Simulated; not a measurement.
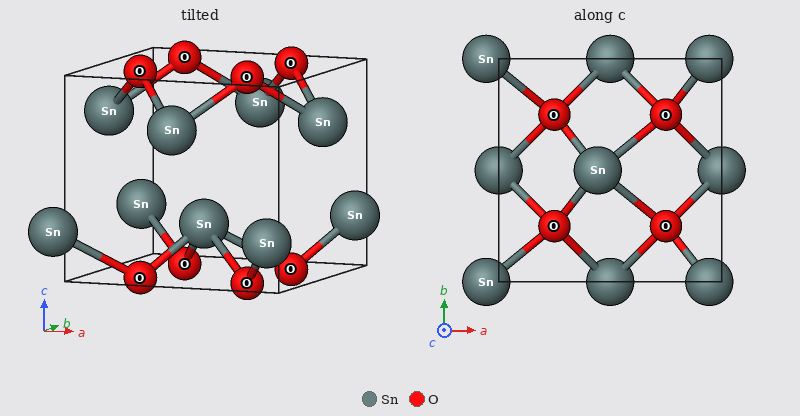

We look at a ball-and-stick model of the crystal slightly off an axis and along the c axis. The edges of the conventional unit cell are marked. Cell: a = 5.377 Å, b = 5.377 Å, c = 4.836 Å, α = 90.00°, β = 90.00°, γ = 90.00°.

Description:

- It has the composition SnO.
- It belongs to space group Cm (No. 8) and has a base-centred monoclinic lattice.
- Content of the cell: 4 Sn, 4 O (Z = 4).
- Sn is linked to four O at about 2.1 to 2.4 Å. O bonds to four Sn in a distorted tetrahedral arrangement at about 2.1 to 2.4 Å.
- The contacts within bonding distance build SnO layers parallel to (001).

The structure comes from a structure as deposited in the Crystallography Open Database. The cell was then strained or its atoms displaced on purpose. It was run through an electronic-structure code as a DFT input.

At this level of theory the cell isn't at rest (compressed, at 5 GPa and force components up to 1.2 eV/Å), so its distances can differ from those at equilibrium, the more so the softer the solid.

Run time: the PBE+D3(BJ) single point behind this (4 atoms in its input) took 12 s of wall time on 2 threads of AMD EPYC 9R45 (Zen 5), with a peak memory of 0.85 GiB. The host was shared, so the time is rough. The program was a development build.
